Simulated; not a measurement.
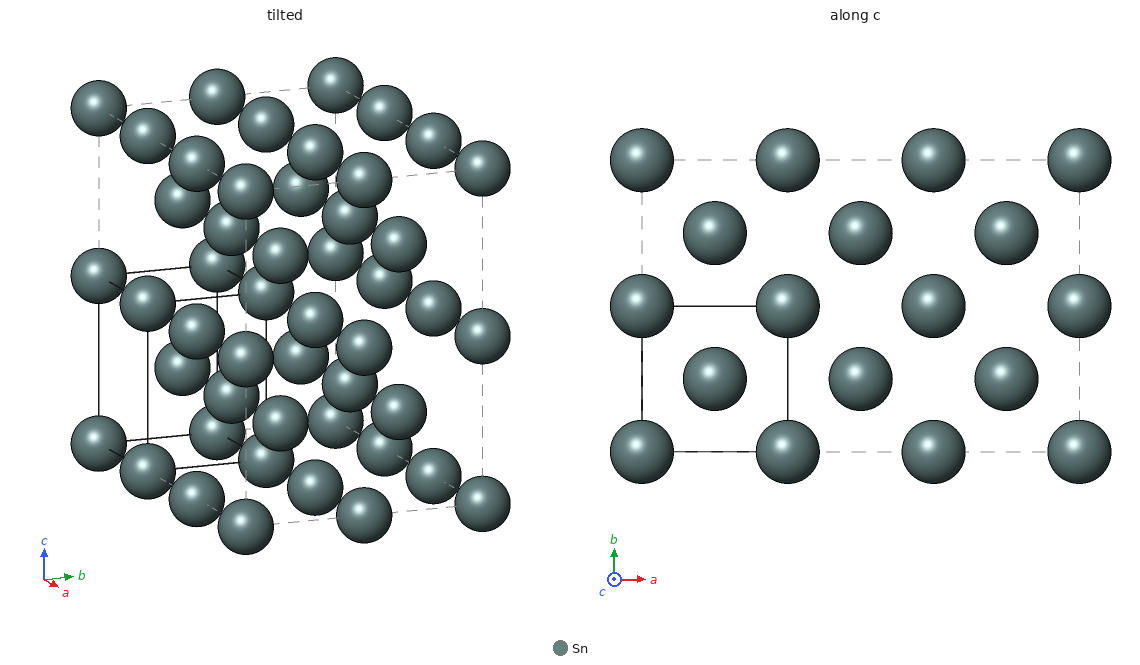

We look at a spheres-only model of the crystal slightly off an axis and along the c axis. The solid frame is a single conventional unit cell within a 3×2×2 block. Cell: a = 3.490 Å, b = 3.490 Å, c = 4.697 Å, α = 90.00°, β = 90.00°, γ = 90.00°.

The element is tin. It takes space group I4/mmm (No. 139) on a body-centred tetragonal lattice. The cell holds two atoms. Sn is coordinated by twelve Sn in a cuboctahedral arrangement at about 3.4 to 3.5 Å.

The initial geometry was a structure based on an entry of the Crystallography Open Database. It was relaxed at fixed volume with DFT PBE, scalar-relativistic, plane waves, PAW.

Run time: the PBE fixed-volume relaxation behind this took 53 s on one thread of Arm Neoverse V2, with a peak memory of 0.49 GiB. The host was shared, so the time is rough. The program was a development build.
